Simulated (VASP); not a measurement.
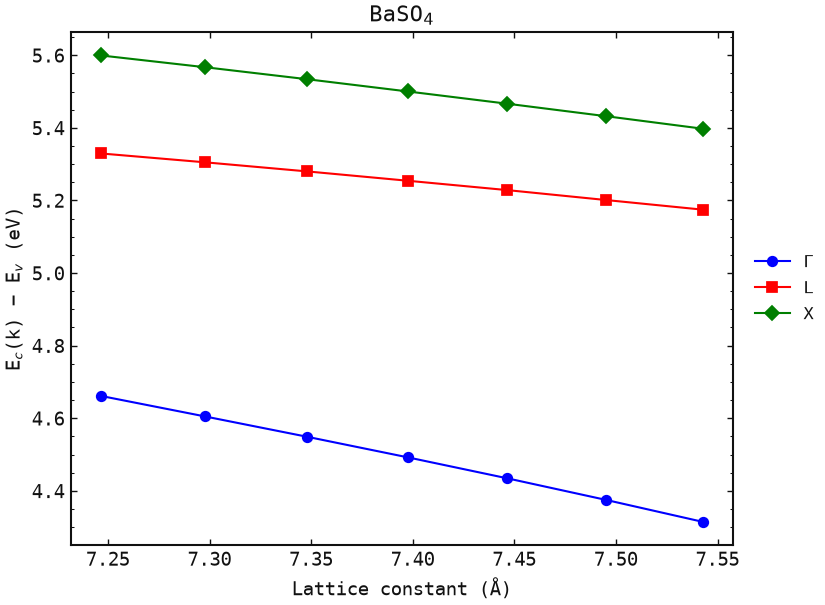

Lowest conduction level at each named k point, counted from the valence-band top at L.

System: BaSO₄, space group F-43m (No. 216), 6 atoms in the primitive cell. The cell is scaled at fixed shape and fractional positions. Level of theory: PBE, VASP PAW PBE potentials, release 64 (Ba_sv, S, O), no spin polarisation, no spin-orbit coupling, 6×6×6 k mesh, 520 eV cutoff, Fermi-Dirac smearing of 0.05 eV; code VASP 6.6.1.

How does each level move from a = 7.247 Å to a = 7.543 Å?

Γ falls by 0.35 eV, L falls by 0.16 eV and X falls by 0.20 eV.

What are the deformation potentials dE/d ln V?

Straight lines against ln V have slopes of −2.9 eV at Γ, −1.3 eV at L and −1.7 eV at X.

Which of these conduction levels is lowest, and does that change?

The lowest is the one at Γ, over the whole range, so among these points the gap stays indirect.

The values:
| cell | Γ (eV) | L (eV) | X (eV) | pressure (GPa) |
| --- | --- | --- | --- | --- |
| a = 7.247 Å | 4.66 | 5.33 | 5.60 | 7.2 |
| a = 7.298 Å | 4.61 | 5.31 | 5.57 | 4.5 |
| a = 7.348 Å | 4.55 | 5.28 | 5.53 | 2.2 |
| a = 7.398 Å | 4.49 | 5.25 | 5.50 | 0.1 |
| a = 7.447 Å | 4.43 | 5.23 | 5.47 | −1.9 |
| a = 7.495 Å | 4.38 | 5.20 | 5.43 | −3.6 |
| a = 7.543 Å | 4.31 | 5.17 | 5.40 | −5.1 |

LDA, GGA and most meta-GGA functionals understate gaps. The cell comes from a database of computed structures, and whether it is the stable form of this composition wasn't checked.

Wall times with 6 atoms in the input: PBE single point, 38 s; PBE equation of state (6 runs), 35 to 40 s each. They ran on one MPI rank of Intel Xeon 6975P-C (Granite Rapids). Launch command: `mpirun -np 1 vasp_std > vasp.out`. The times give a sense of scale, and aren't a controlled comparison. The hosts were shared with other jobs, which can slow a run.
